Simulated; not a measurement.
```
CELL_PARAMETERS angstrom
3.76072 0.00000 0.00000
0.00000 4.86331 0.00000
0.00000 0.00000 26.94191
ATOMIC_POSITIONS crystal
Pt 0.50000 0.99068 0.29025
Se 0.00000 0.74004 0.31494
Se 0.50000 0.27882 0.36383
Pt 0.00000 0.99682 0.39925
Se 0.50000 0.72789 0.43791
Se 0.00000 0.24726 0.48084
Pt 0.50000 0.98675 0.52041
Se 0.00000 0.72556 0.56128
Se 0.50000 0.25958 0.59952
Pt 0.00000 0.00384 0.63964
Se 0.50000 0.72650 0.68314
Se 0.00000 0.31627 0.70900
```

Method: DFT PBEsol, scalar-relativistic, plane waves, PAW.

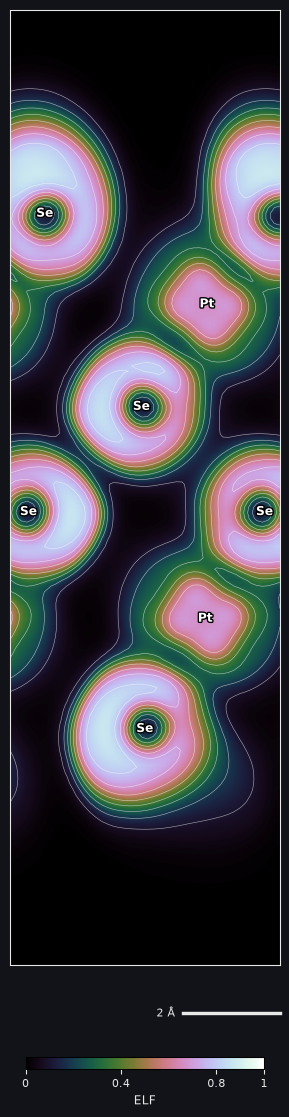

PtSe2 (slab). Electron localisation function on the (100) plane of the calculation cell, a cut from vacuum to vacuum.

In a PAW calculation such maps are meaningful between the atoms, not at the nuclei.

> What does the map show?

The plane passes through Se and Pt nuclei.
Pt–Se (2.51 Å): the ELF is about 0.50 at the midpoint.
The features right at Pt lie inside the PAW spheres, where the map follows smoothed inner orbitals and isn't to be read closely.

The PBEsol relaxation behind this (12 atoms in its input) took 20 min on one thread of Arm Neoverse V2, with a peak memory of 1.2 GiB. Command: `dft run input.yaml --threads 1 --pin off --max-ram 2560MiB --backend cpu --events-out ev --progress --plain --runs-dir out`. The host was shared, so the time is rough. The program was a development build.
